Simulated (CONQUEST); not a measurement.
## Geometry relaxation of Al (part 2 of 2)

Al (P-1, 2 atoms in the cell); Kohn-Sham DFT of a periodic cell, WC, PseudoDojo NC PBEsol, no spin polarisation (CONQUEST 1.3); 5×5×5 k-mesh, fermi-dirac of 0.027 eV. The structure derives from a Materials Project entry. It belongs to a series of runs on one base structure; here: atoms of the box moved at random by about 0.05 A.

Geometry of the input (Å; fractional positions):
```
3.1824  0.0000  0.0000
0.0000  3.1824  0.0000
0.0000  0.0000  3.1824
Al -0.0009  0.0089  0.0107
Al 0.5166  0.4962  0.5004
```

Output, continued
```
    Force Residual:              0.00278794 Ha/a0
    Maximum force:               0.00204808 Ha/a0
    Force tolerance:             0.00050000 Ha/a0
    Energy change:              -0.00007865 Ha
    cg_run: gamma =   0.43831187
      back_lm: Initial energy is        -4.556128 Ha
      PulayMixSC: Starting Pulay mixing, A_up =  0.500 A_dn =  0.500
      PulayMixSC: Spin non-polarised calculation.
          Harris-Foulkes Energy            :        -4.556164093666590 Ha
          Free Energy (E-TS)               :        -4.556425750433993 Ha
      PulayMixSC: Pulay iteration     1 residual:              0.15683E-04
          Harris-Foulkes Energy            :        -4.556164357787787 Ha
          Free Energy (E-TS)               :        -4.556426014973212 Ha
      PulayMixSC: Pulay iteration     2 residual:              0.57163E-05
          Harris-Foulkes Energy            :        -4.556164554648215 Ha
          Free Energy (E-TS)               :        -4.556426212169674 Ha
      PulayMixSC: Pulay iteration     3 residual:              0.85793E-06
      PulayMixSC: Reached SCF tolerance of  0.85793E-06 after      3 iterations
      | Number of electrons      =         5.999998
      | GS Energy as E-(1/2)TS   =        -4.556295383408944 Ha
      | Free Energy as E-TS      =        -4.556426212169674 Ha
      |* Harris-Foulkes energy   =        -4.556164554648215 Ha
      |* DFT total energy        =        -4.556164554622995 Ha
      get_E_and_F: Change in energy during last step of electronic optimisation: -0.19686E-06

      force: Forces on atoms (Ha/a0)
      force:  Atom   X              Y              Z
      force:     1   0.0013389825  -0.0009649677  -0.0007754380
      force:     2  -0.0013416554   0.0009412753   0.0007796858

      force: Maximum force :        0.00134166(Ha/a0) on atom         2 in x direction
      force: Force Residual:        0.00181924 Ha/a0
      force: Total stress:        -21.96328865    -0.05451782    -0.10493849 GPa
                            -0.05451782   -21.95970476    -0.07962796
                            -0.10493849    -0.07962796   -21.94591930
      force: Average pressure:     21.95630423 GPa

      back_lm: Exit after    1 iterations with energy        -4.556165 Ha

      Simulation cell dimensions:     6.0139 a0 x     6.0139 a0 x     6.0139 a0

      Atomic coordinates (a0)
         Atom         X         Y         Z  Species
            1    0.0366    0.0225    0.0396        1
            2    3.0649    3.0144    3.0343        1

    GeomOpt - Iter:    5 MaxF:   0.00134166 Ha/a0 E:      -4.55616455 Ha dE:    -0.00003609 Ha

    Force Residual:              0.00181924 Ha/a0
    Maximum force:               0.00134166 Ha/a0
    Force tolerance:             0.00050000 Ha/a0
    Energy change:              -0.00003609 Ha
    cg_run: gamma =   0.42580959
      back_lm: Initial energy is        -4.556165 Ha
      PulayMixSC: Starting Pulay mixing, A_up =  0.500 A_dn =  0.500
      PulayMixSC: Spin non-polarised calculation.
          Harris-Foulkes Energy            :        -4.556179831211316 Ha
          Free Energy (E-TS)               :        -4.556441484293154 Ha
      PulayMixSC: Pulay iteration     1 residual:              0.10486E-04
          Harris-Foulkes Energy            :        -4.556179820008947 Ha
          Free Energy (E-TS)               :        -4.556441473015901 Ha
      PulayMixSC: Pulay iteration     2 residual:              0.38040E-05
          Harris-Foulkes Energy            :        -4.556179458605220 Ha
          Free Energy (E-TS)               :        -4.556441110877060 Ha
      PulayMixSC: Pulay iteration     3 residual:              0.56872E-06
      PulayMixSC: Reached SCF tolerance of  0.56872E-06 after      3 iterations
      | Number of electrons      =         6.000000
      | GS Energy as E-(1/2)TS   =        -4.556310284741140 Ha
      | Free Energy as E-TS      =        -4.556441110877060 Ha
      |* Harris-Foulkes energy   =        -4.556179458605220 Ha
      |* DFT total energy        =        -4.556179458594420 Ha
      get_E_and_F: Change in energy during last step of electronic optimisation:  0.36140E-06

      force: Forces on atoms (Ha/a0)
      force:  Atom   X              Y              Z
      force:     1   0.0008738788  -0.0006204282  -0.0005030668
      force:     2  -0.0008692309   0.0006211419   0.0005029622

      force: Maximum force :        0.00087388(Ha/a0) on atom         1 in x direction
      force: Force Residual:        0.00118238 Ha/a0
      force: Total stress:        -21.96416808    -0.05309786    -0.11087659 GPa
                            -0.05309786   -21.96219827    -0.07130687
                            -0.11087659    -0.07130687   -21.91601751
      force: Average pressure:     21.94746129 GPa

      back_lm: Exit after    1 iterations with energy        -4.556179 Ha

      Simulation cell dimensions:     6.0139 a0 x     6.0139 a0 x     6.0139 a0

      Atomic coordinates (a0)
         Atom         X         Y         Z  Species
            1    0.0403    0.0198    0.0374        1
            2    3.0611    3.0170    3.0365        1

    GeomOpt - Iter:    6 MaxF:   0.00087388 Ha/a0 E:      -4.55617946 Ha dE:    -0.00001490 Ha

    Force Residual:              0.00118238 Ha/a0
    Maximum force:               0.00087388 Ha/a0
    Force tolerance:             0.00050000 Ha/a0
    Energy change:              -0.00001490 Ha
    cg_run: gamma =   0.42240521
      back_lm: Initial energy is        -4.556179 Ha
      PulayMixSC: Starting Pulay mixing, A_up =  0.500 A_dn =  0.500
      PulayMixSC: Spin non-polarised calculation.
          Harris-Foulkes Energy            :        -4.556186271529147 Ha
          Free Energy (E-TS)               :        -4.556447922449470 Ha
      PulayMixSC: Pulay iteration     1 residual:              0.68538E-05
          Harris-Foulkes Energy            :        -4.556186440474669 Ha
          Free Energy (E-TS)               :        -4.556448091702062 Ha
      PulayMixSC: Pulay iteration     2 residual:              0.24852E-05
          Harris-Foulkes Energy            :        -4.556186148757531 Ha
          Free Energy (E-TS)               :        -4.556447799401910 Ha
      PulayMixSC: Pulay iteration     3 residual:              0.37135E-06
      PulayMixSC: Reached SCF tolerance of  0.37135E-06 after      3 iterations
      | Number of electrons      =         6.000000
      | GS Energy as E-(1/2)TS   =        -4.556316974079721 Ha
      | Free Energy as E-TS      =        -4.556447799401910 Ha
      |* Harris-Foulkes energy   =        -4.556186148757531 Ha
      |* DFT total energy        =        -4.556186148752959 Ha
      get_E_and_F: Change in energy during last step of electronic optimisation:  0.29172E-06

      force: Forces on atoms (Ha/a0)
      force:  Atom   X              Y              Z
      force:     1   0.0005636030  -0.0003960944  -0.0003147690
      force:     2  -0.0005608296   0.0003968947   0.0003212377

      force: Maximum force :        0.00056360(Ha/a0) on atom         1 in x direction
      force: Force Residual:        0.00075791 Ha/a0
      force: Total stress:        -21.97710073    -0.04968771    -0.10387015 GPa
                            -0.04968771   -21.96182037    -0.07835158
                            -0.10387015    -0.07835158   -21.92146811
      force: Average pressure:     21.95346307 GPa

      back_lm: Exit after    1 iterations with energy        -4.556186 Ha

      Simulation cell dimensions:     6.0139 a0 x     6.0139 a0 x     6.0139 a0

      Atomic coordinates (a0)
         Atom         X         Y         Z  Species
            1    0.0428    0.0181    0.0360        1
            2    3.0586    3.0188    3.0379        1

    GeomOpt - Iter:    7 MaxF:   0.00056360 Ha/a0 E:      -4.55618615 Ha dE:    -0.00000669 Ha

    Force Residual:              0.00075791 Ha/a0
    Maximum force:               0.00056360 Ha/a0
    Force tolerance:             0.00050000 Ha/a0
    Energy change:              -0.00000669 Ha
    cg_run: gamma =   0.41089357
      back_lm: Initial energy is        -4.556186 Ha
      PulayMixSC: Starting Pulay mixing, A_up =  0.500 A_dn =  0.500
      PulayMixSC: Spin non-polarised calculation.
          Harris-Foulkes Energy            :        -4.556189098365771 Ha
          Free Energy (E-TS)               :        -4.556450748749601 Ha
      PulayMixSC: Pulay iteration     1 residual:              0.43713E-05
          Harris-Foulkes Energy            :        -4.556188923220028 Ha
          Free Energy (E-TS)               :        -4.556450573250908 Ha
      PulayMixSC: Pulay iteration     2 residual:              0.15845E-05
          Harris-Foulkes Energy            :        -4.556188778210441 Ha
          Free Energy (E-TS)               :        -4.556450427951652 Ha
      PulayMixSC: Pulay iteration     3 residual:              0.23670E-06
      PulayMixSC: Reached SCF tolerance of  0.23670E-06 after      3 iterations
      | Number of electrons      =         6.000000
      | GS Energy as E-(1/2)TS   =        -4.556319603081046 Ha
      | Free Energy as E-TS      =        -4.556450427951652 Ha
      |* Harris-Foulkes energy   =        -4.556188778210441 Ha
      |* DFT total energy        =        -4.556188778208577 Ha
      get_E_and_F: Change in energy during last step of electronic optimisation:  0.14501E-06

      force: Forces on atoms (Ha/a0)
      force:  Atom   X              Y              Z
      force:     1   0.0003647883  -0.0002494880  -0.0001980688
      force:     2  -0.0003591447   0.0002568495   0.0002119698

      force: Maximum force :        0.00036479(Ha/a0) on atom         1 in x direction
      force: Force Residual:        0.00048705 Ha/a0
      force: Total stress:        -21.98177659    -0.04429087    -0.10225646 GPa
                            -0.04429087   -21.96124943    -0.07841454
                            -0.10225646    -0.07841454   -21.91760287
      force: Average pressure:     21.95354296 GPa

      back_lm: Exit after    1 iterations with energy        -4.556189 Ha

      Simulation cell dimensions:     6.0139 a0 x     6.0139 a0 x     6.0139 a0

      Atomic coordinates (a0)
         Atom         X         Y         Z  Species
            1    0.0444    0.0169    0.0350        1
            2    3.0571    3.0199    3.0388        1

    GeomOpt - Iter:    8 MaxF:   0.00036479 Ha/a0 E:      -4.55618878 Ha dE:    -0.00000263 Ha

    Force Residual:              0.00048705 Ha/a0
    Maximum force:               0.00036479 Ha/a0
    Force tolerance:             0.00050000 Ha/a0
    Energy change:              -0.00000263 Ha

    GeomOpt converged in    8 iterations
    cg_run: maximum force below threshold:      0.00036 Ha/a0

    BIBLIOGRAPHY: Please consider citing the following references in the conquest.bib file

    CONQUEST:         Bowler2002pt, Miyazaki2004, Nakata2020
    Basis:            Bowler2019
    DM:               Bowler:2006xr
    Pseudopotentials: Hamann2013, Bowler2019
    XC functional:    Wu2006

    Warnings written to file Conquest_warnings; please check
```

File coords.dat
```
    6.0139350570     0.0000000000     0.0000000000
    0.0000000000     6.0139350570     0.0000000000
    0.0000000000     0.0000000000     6.0139350570
2
 -0.0055388342   0.0532774507   0.0645656068 1 T T T
  3.1070093382   2.9838259064   3.0091926845 1 T T T
```

File coord_next.dat
```
      6.01393505700000031      0.00000000000000000      0.00000000000000000
      0.00000000000000000      6.01393505700000031      0.00000000000000000
      0.00000000000000000      0.00000000000000000      6.01393505700000031
       2
      0.04435703150230663      0.01694128070903365      0.03504835356972916     1  T  T  T
      3.05707255608326589      3.01990246128996276      3.03883105306436185     1  T  T  T
```

Trajectory as extended XYZ (Å, eV, eV/Å), 9 frames, from step=0 to step=8
```
2
Lattice="3.1824 0.0000 0.0000 0.0000 3.1824 0.0000 0.0000 0.0000 3.1824" Properties=species:S:1:pos:R:3:forces:R:3 step=0 energy=-123.96236
Al   -0.0029    0.0282    0.0342    0.3423  -0.2510  -0.2045
Al    1.6442    1.5790    1.5924   -0.3426   0.2491   0.2047
2
Lattice="3.1824 0.0000 0.0000 0.0000 3.1824 0.0000 0.0000 0.0000 3.1824" Properties=species:S:1:pos:R:3:forces:R:3 step=1 energy=-123.96663
Al    0.0006    0.0256    0.0321    0.2984  -0.2192  -0.1777
Al    1.6406    1.5815    1.5945   -0.2981   0.2161   0.1783
2
Lattice="3.1824 0.0000 0.0000 0.0000 3.1824 0.0000 0.0000 0.0000 3.1824" Properties=species:S:1:pos:R:3:forces:R:3 step=2 energy=-123.97231
Al    0.0063    0.0214    0.0286    0.2277  -0.1651  -0.1336
Al    1.6349    1.5857    1.5979   -0.2283   0.1651   0.1350
2
Lattice="3.1824 0.0000 0.0000 0.0000 3.1824 0.0000 0.0000 0.0000 3.1824" Properties=species:S:1:pos:R:3:forces:R:3 step=3 energy=-123.97643
Al    0.0120    0.0173    0.0253    0.1584  -0.1137  -0.0933
Al    1.6292    1.5898    1.6013   -0.1590   0.1141   0.0935
2
Lattice="3.1824 0.0000 0.0000 0.0000 3.1824 0.0000 0.0000 0.0000 3.1824" Properties=species:S:1:pos:R:3:forces:R:3 step=4 energy=-123.97857
Al    0.0164    0.0141    0.0227    0.1053  -0.0757  -0.0612
Al    1.6248    1.5930    1.6039   -0.1051   0.0752   0.0619
2
Lattice="3.1824 0.0000 0.0000 0.0000 3.1824 0.0000 0.0000 0.0000 3.1824" Properties=species:S:1:pos:R:3:forces:R:3 step=5 energy=-123.97955
Al    0.0194    0.0119    0.0209    0.0689  -0.0496  -0.0399
Al    1.6218    1.5951    1.6057   -0.0690   0.0484   0.0401
2
Lattice="3.1824 0.0000 0.0000 0.0000 3.1824 0.0000 0.0000 0.0000 3.1824" Properties=species:S:1:pos:R:3:forces:R:3 step=6 energy=-123.97996
Al    0.0213    0.0105    0.0198    0.0449  -0.0319  -0.0259
Al    1.6199    1.5965    1.6068   -0.0447   0.0319   0.0259
2
Lattice="3.1824 0.0000 0.0000 0.0000 3.1824 0.0000 0.0000 0.0000 3.1824" Properties=species:S:1:pos:R:3:forces:R:3 step=7 energy=-123.98014
Al    0.0226    0.0096    0.0190    0.0290  -0.0204  -0.0162
Al    1.6186    1.5975    1.6076   -0.0288   0.0204   0.0165
2
Lattice="3.1824 0.0000 0.0000 0.0000 3.1824 0.0000 0.0000 0.0000 3.1824" Properties=species:S:1:pos:R:3:forces:R:3 step=8 energy=-123.98021
Al    0.0235    0.0090    0.0185    0.0188  -0.0128  -0.0102
Al    1.6177    1.5981    1.6081   -0.0185   0.0132   0.0109
```

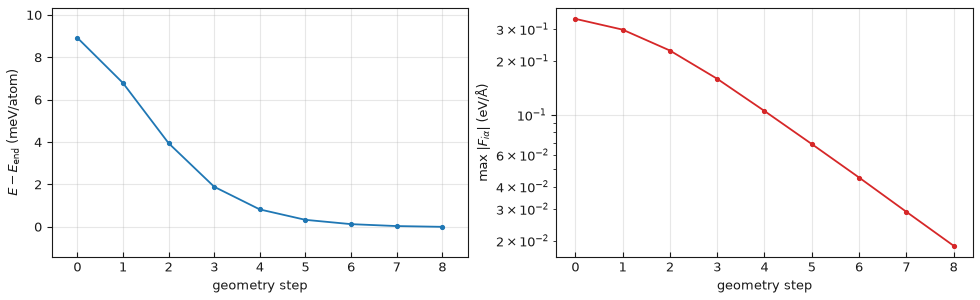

Fig. 1: Progress of the relaxation, step by step (steps are counted from 0).

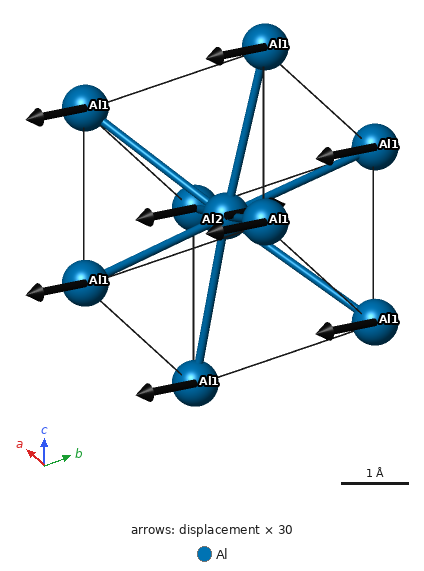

Fig. 2: The starting structure with the displacements as black arrows, magnified 30 times (ball-and-stick view of the cell of the calculation, seen at an oblique angle). Over 8 geometry steps the energy falls by 8.9 meV per atom. Largest force component: 0.34 eV/Å at the start, 0.019 eV/Å at the end. The largest moves, 0.036 Å, are those of Al1 and Al2. The cell doesn't change. Among the contacts that change: Al1–Al2 2.831 → 2.760 Å. The space group (tolerance 0.01 Å) goes from P-1 (No. 2) to Im-3m (No. 229). (Atoms are counted from 1 in the order of the input.)

Results in brief

```json
{"quantity": "outcome", "value": "converged"}
{"quantity": "space group (tolerance 0.01 Å)", "value": "P-1 (2) → Im-3m (229)"}
{"quantity": "electrons treated", "value": "6"}
{"quantity": "free energy", "value": "−123.9873 eV"}
{"quantity": "Fermi energy", "value": "−5.072 eV"}
{"quantity": "gap on the k-point mesh", "value": "none (metallic)"}
{"quantity": "pressure", "value": "21.95 GPa"}
{"quantity": "final volume", "value": "32.23 Å³"}
{"quantity": "largest force (length of the vector) at the end", "value": "0.025 eV/Å"}
{"quantity": "final cell", "value": "a = 3.182 Å, b = 3.182 Å, c = 3.182 Å, α = 90.00°, β = 90.00°, γ = 90.00°"}
```

Further notes kept with the run: read_and_write: Functional in input file differs to pseudopotential but proceeding: 104 -116133. Points of doubt noted for this run: potential of other functional; small atomic basis. The cell is under a pressure of 22 GPa at this level, so it is not at its volume of zero pressure.

Hardware used: one thread of AMD EPYC 7R43 (Zen 3). The host was shared with other jobs.
